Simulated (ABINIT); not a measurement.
The ABINIT input:

```
# Datasets: ground state, then fixed potential
ndtset 2

# Pseudopotentials
pp_dirpath "./"
pseudos "Mn.GGA_PBE-JTH.xml, O.GGA_PBE-JTH.xml"

# Structure
acell 2.8565781804 2.8565781805 4.6013740589 Angstrom
rprim
     1.0000000000     0.0000000000     0.0000000000
    -0.5000000000     0.8660254038     0.0000000000
     0.0000000000     0.0000000000     1.0000000000
ntypat 2
znucl 25 8
natom 3
typat 1 2 2
xred
     0.0000000000     0.0000000000     0.5000000000
     0.3333333333     0.6666666667     0.7062925700
     0.6666666667     0.3333333333     0.2937074300

# Plane-wave basis
ecut 26.0
pawecutdg 48.0
pawxcdev 0

# Exchange and correlation
ixc -116133

# Bands and occupations
occopt 3
tsmear 0.05 eV

# Spin
nsppol 2
spinat
     0.0000000000     0.0000000000     4.0000000000
     0.0000000000     0.0000000000     0.0000000000
     0.0000000000     0.0000000000     0.0000000000

# SCF cycle
nstep 100

# Output
iomode 3
prtwf 0
prteig 0
prtebands 0
prtden1 1

# Dataset 1
kptopt1 1
ngkpt1 9 9 5
nshiftk1 1
shiftk1 0.0 0.0 0.0
nband1 19
tolvrs1 1.0e-9

# Dataset 2: bands along G-M-K-G-A-L-H-A
iscf2 -2
getden2 1
nband2 25
nbdbuf2 4
tolwfr2 1.0e-11
kptopt2 -7
ndivsm2 8
prteig2 1
kptbounds2
     0.0000000000     0.0000000000     0.0000000000
     0.5000000000     0.0000000000     0.0000000000
     0.3333333333     0.3333333333     0.0000000000
     0.0000000000     0.0000000000     0.0000000000
     0.0000000000     0.0000000000     0.5000000000
     0.5000000000     0.0000000000     0.5000000000
     0.3333333333     0.3333333333     0.5000000000
     0.0000000000     0.0000000000     0.5000000000
```

System: CdI2-type MnO2, space group P-3m1 (No. 164), 3 atoms in the cell.

Method: PBEsol, JTH PAW PBE v2.0, collinear spin, ferromagnetic start, no spin-orbit coupling, 9×9×5 k mesh, 707 eV cutoff, Fermi-Dirac smearing of 0.05 eV (ABINIT 10.8.3 (patched build)).

Predict the main features of the band structure and density of states. The path is Γ–M–K–Γ–A–L–H–A.

A semiconductor. The gap along this path is 0.71 eV and indirect, from the valence-band top between A and L to the conduction-band bottom at A; the smallest direct gap within one spin is 1.80 eV, at Γ. The top filled level has spin up and the bottom empty one spin down. The two spin channels differ: the cell has a net moment of 3.0 μB, with spin up in the majority.

The run ends ferromagnetic, with 3.00 μB a cell. The PAW data sets were made with another functional. A cell with one magnetic atom can't hold antiferromagnetic order, which such compounds often take. LDA, GGA and most meta-GGA functionals understate gaps. Most measured crystals of this composition in the Crystallography Open Database have another space group (No. 136).

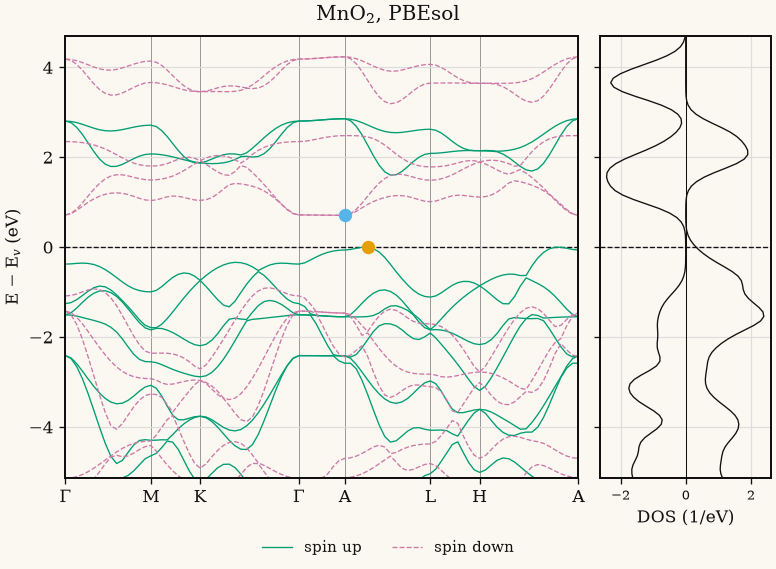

Band structure and density of states. Energies are counted from the top of the valence band. The path runs straight from each named point to the next. Spin-down states are drawn negative. The DOS curve is built from the levels of the k mesh with Gaussians 0.55 eV wide, which also blur the band edges; ripples of that width can come from the mesh.

Run time: the PBEsol band structure behind this (3 atoms in its input) took 3.6 min on one thread of Arm Neoverse V2. Launch command: `abinit run.abi > log 2>&1`. The host was shared, so the time is rough.
